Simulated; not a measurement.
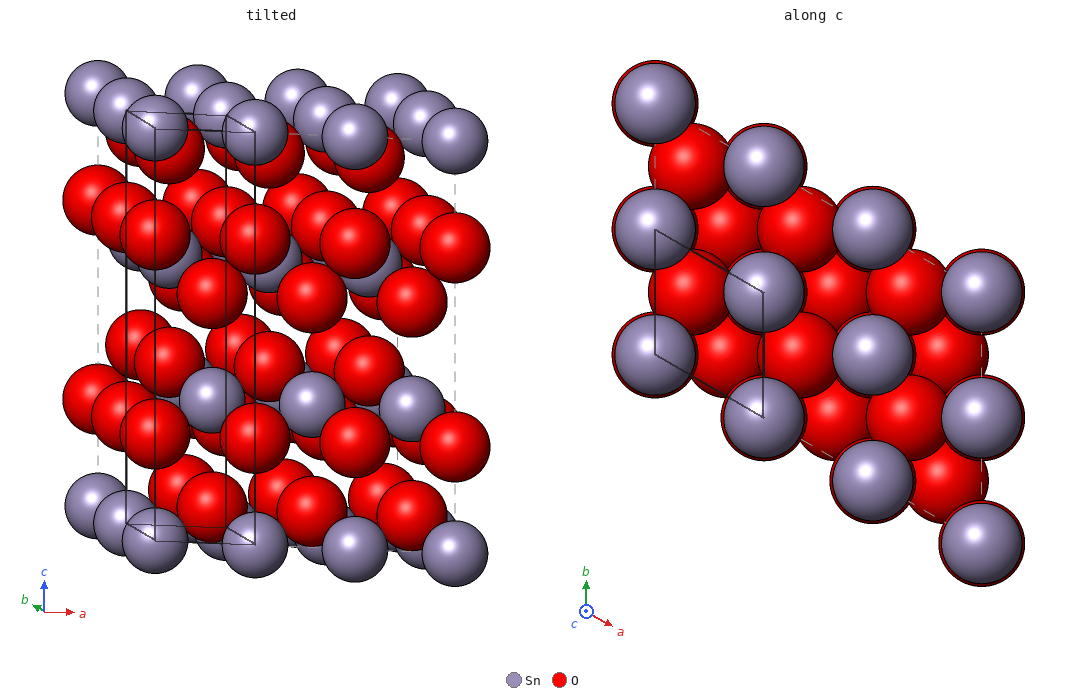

Crystal structure, space-filling style, seen slightly off an axis and along the c axis. A 3×2×1 array of cells is drawn; the conventional unit cell has the solid edges.

SnO₂, space group R-3m (No. 166), a = 3.21 Å, b = 3.21 Å, c = 13.06 Å, α = 90.00°, β = 90.00°, γ = 120.00°.

Method used: DFT r2SCAN, scalar-relativistic, plane waves, PAW. It ran with cutoff 500 eV, k-points about 0.19 Å⁻¹ apart, Gaussian smearing of 0.05 eV, no spin polarisation.

**What is the electronic character?**

A semiconductor at this level, with a gap of 2.44 eV on the k-mesh (the true edges may lie between mesh points, so the gap can be somewhat smaller).

**Which way would the volume go on relaxing?**

The computed pressure is 0.0 GPa, close to zero.

The starting point was a structure listed in the Materials Project. Earlier steps of the study, as a rule a relaxation of our own, may have changed the cell and positions, so they can lie some per cent off the listed ones. It was run through an electronic-structure code as a DFT input.

Timing: a run of the r2SCAN single point behind this (3 atoms in its input) needed 18 s (wall time) on one thread of virtual AMD Turin (Zen 5), with a peak memory of 0.54 GiB. The host was shared, and the program was a development build.
